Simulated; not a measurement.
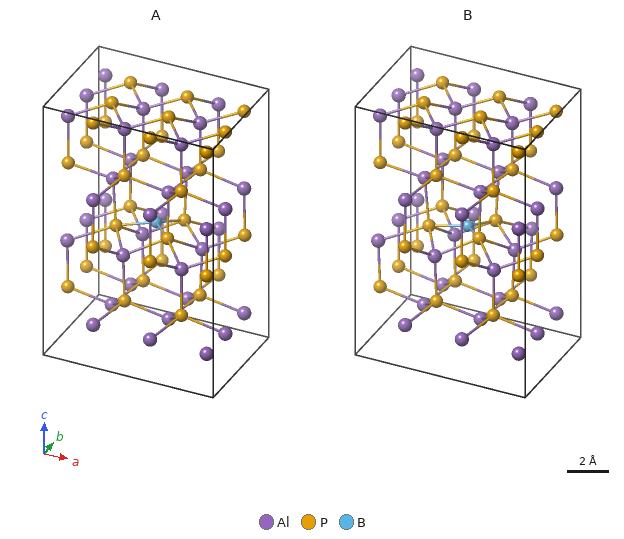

Two geometries of a defect cell of composition Al$_{36}$BP$_{36}$ (cell charge +2) (coarse preliminary run), drawn at one scale. One is the start of a relaxation, the other its converged end. Style: ball-and-stick. Shown: the cell of the calculation (origin shifted), slightly off an axis.

The calculation used DFT PBE, scalar-relativistic, plane waves, PAW. Settings: plane-wave cutoff 420 eV; k-point mesh 1 × 1 × 1; occupations gaussian; smearing width 0.01 eV; collinear spin; atoms relaxed in a fixed cell; force threshold 0.025 eV/Å; at most 45 steps.

Q: Which geometry has the lower energy?

A: Structure B is the relaxed one. Case: B interstitial, charge +2, atoms relaxed at the host's cell. After 3 geometry steps the energy has fallen by 0.203 eV per cell of the calculation. The largest force component goes from 0.68 to 0.0066 eV/Å. The atom that moves furthest is the B atom (0.20 Å along −c). By element the largest moves are B 0.20 Å, Al 0.06 Å, P 0.06 Å. The lattice vectors keep their values. Among the contacts that change: Al–P 2.652 → 2.758 Å, B–P 2.068 → 1.994 Å, Al–P 2.399 → 2.445 Å, Al–P 2.367 → 2.350 Å. Bond angles that change, for instance: Al–P–B 85.1° → 91.8°, Al–P–B 167.7° → 163.3°, P–Al–P 94.7° → 91.0°.

Limits of the set-up: the cell is charged, on a uniform background, and energies carry no finite-size correction.

Timing: a run of the PBE relaxation behind this (73 atoms in its input) needed 2.8 min (wall time) on 4 threads of Arm Neoverse N1, with a peak memory of 2.1 GiB. Command: `dft run input.yaml --threads 4 --pin off --max-ram 8192MiB --backend cpu --events-out ev --progress --plain --runs-dir out`. The machine was shared, and the program was a development build.
